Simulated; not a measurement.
System: P, space group Cmce (No. 64).

Starting cell:
```
CELL_PARAMETERS angstrom
1.65520 -5.64270 0.00000
1.65520 5.64270 0.00000
0.00000 0.00000 4.55780
ATOMIC_POSITIONS crystal
P 0.09410 0.90590 0.91370
P 0.59410 0.40590 0.58630
P 0.90590 0.09410 0.08630
P 0.40590 0.59410 0.41370
```

Calculation: elements put in turn on all sites of one element of the given relaxed cell, each crystal relaxed again keeping its symmetry; energy over elements is per atom, over the elements' standard states; plane waves with PAW datasets, Γ-centred k mesh; energies extrapolated to zero smearing. Level: PBE, no spin polarisation.

```csv
setting,value
wave cutoff,420 eV
```

Predict the formation energies of the crystals made by putting other elements on the sites of P. The cases: Sb; Si; As.

The lowest is As, at 0.0151 eV/atom; the next, Sb, is 0.0283 eV/atom higher. In rising order: As (0.0151), Sb (0.0434), Si (0.3593), in eV/atom. The volume per atom, in Å³, is 32.7 for Sb, 16.9 for Si and 24.8 for As.

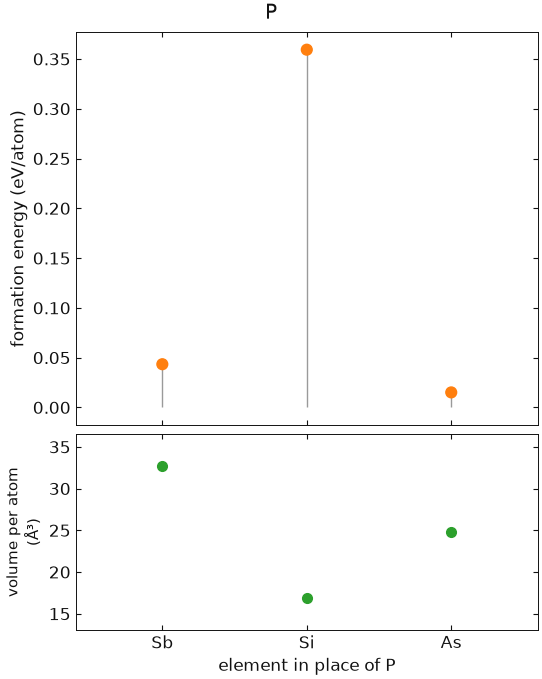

Note: weakly bound, no dispersion correction.

Cost: 4 timed runs behind this (PBE cell relaxation; inputs of 4 atoms) took 44 s to 2.6 min of wall time each, on one thread of Arm Neoverse V2. Launch command: `dft run input.yaml --threads 1 --pin off --max-ram 2560MiB --backend cpu --events-out ev --progress --plain --runs-dir out`. The hosts were shared with other jobs. The program was a development build.
